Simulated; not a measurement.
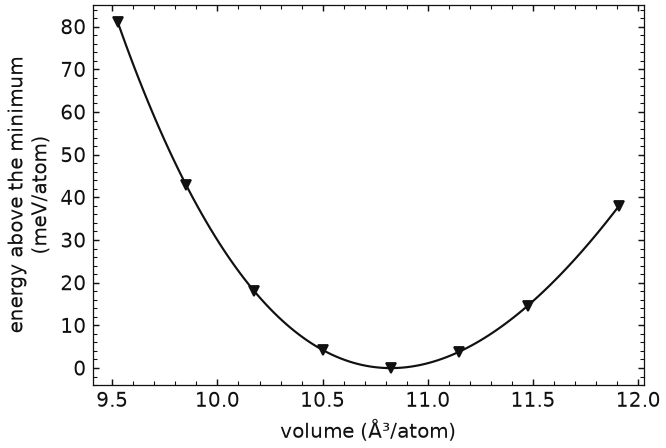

The plot gives the computed energy above the minimum against volume.

Method: third-order Birch-Murnaghan fit to density functional energies at scaled volumes of the given relaxed cell, shape and atoms relaxed at each volume (as far as symmetry leaves them free); energies count from the fitted minimum; plane waves with PAW datasets, Γ-centred k mesh. Level: r2SCAN, no spin polarisation.

Q: For which of these solids was it computed?
A. Rb₂S, P6_3/mmc (No. 194)
B. BiAu₂, Fd-3m (No. 227)
C. Be₂Ag, Fd-3m (No. 227)

A: C, Be₂Ag: energy above the minimum from 0.0 meV/atom to 81.1 meV/atom, V0 10.82 Å³/atom, B0 133 GPa. The others give: BiAu₂, energy above the minimum from 0.0 meV/atom to 140.8 meV/atom, V0 21.54 Å³/atom, B0 111 GPa; Rb₂S, energy above the minimum from 0.0 meV/atom to 35.2 meV/atom, V0 32.72 Å³/atom, B0 18 GPa.

Run times: 24 of the runs behind this (inputs of 6 atoms) took 10 to 73 s of wall time each (median 14 s), on 1 to 2 threads of Arm Neoverse V1 or Intel Xeon 6975P-C (Granite Rapids). The hosts were shared, so the times are rough. The program was a development build.
